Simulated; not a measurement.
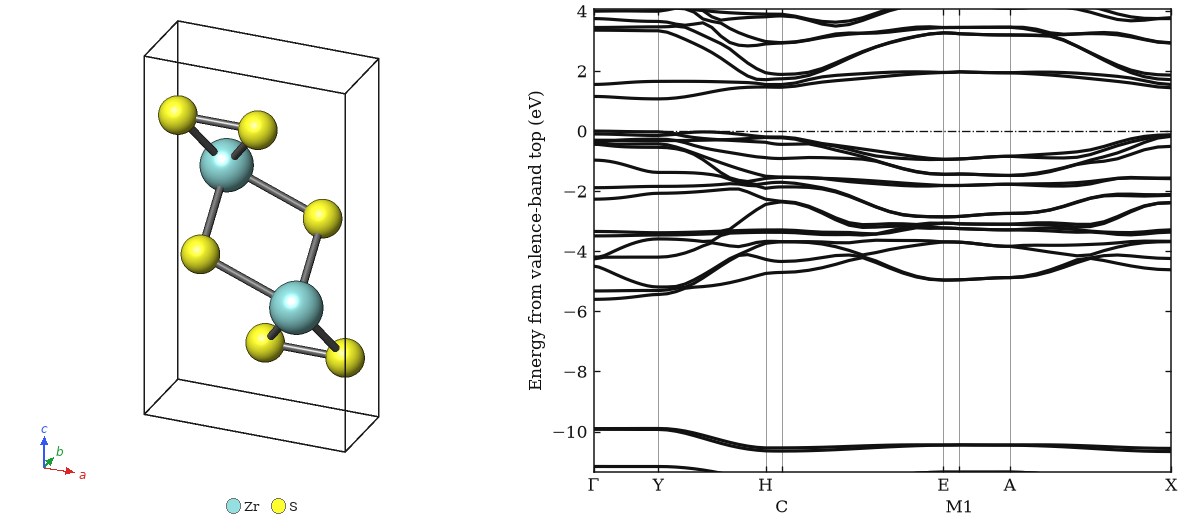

Band structure, beside the structure. Energies are counted from the top of the valence band. The path runs straight from each named point to the next.

The material is ZrS₃, space group P2_1/m (No. 11), 8 atoms in the cell; a = 5.18 Å, b = 3.65 Å, c = 9.20 Å, α = 90.00°, β = 97.42°, γ = 90.00°.

Level of theory: PBEsol, all-electron LAPW, no spin polarisation, no spin-orbit coupling, 5×7×3 k mesh.

**Is there a gap? Give its size, its kind and where the band edges lie.**

The bands leave a gap. The gap along this path is 1.07 eV, from the valence-band top at Γ to the conduction-band bottom at Y; the smallest direct gap, at Y, is only slightly larger at 1.10 eV. At Γ the lowest conduction band lies only 0.08 eV higher. At Y the top valence band lies only 0.03 eV lower.

**How much do the top valence band and the lowest conduction band disperse along the path?**

The top valence band spans 0.9 eV and the lowest conduction band 0.9 eV.

**What are the direct gaps at Γ, E and H?**

The direct gaps are 1.15 eV at Γ, 2.89 eV at E and 1.66 eV at H.

LDA, GGA and most meta-GGA functionals understate gaps. The cell comes from a database of computed structures, and whether it is the stable form of this composition wasn't checked. In reduced coordinates of the cell that was run, Y is (0, 0, 0.5), H is (−0.472, 0, 0.608), C is (−0.5, 0, 0.5), E is (−0.5, 0.5, 0.5), M1 is (−0.528, 0.5, 0.392), A is (−0.5, 0.5, 0) and X is (−0.5, 0, 0).

The PBEsol band structure behind this (8 atoms in its input) needed 56 s on 4 threads of Arm Neoverse V2, with a peak memory of 0.9 GiB. The command was `dft run input.yaml --threads 4 --pin off --max-ram 12288MiB --backend cpu --events-out ev --progress --plain --runs-dir out`. The host was shared with other jobs. The program was a development build.
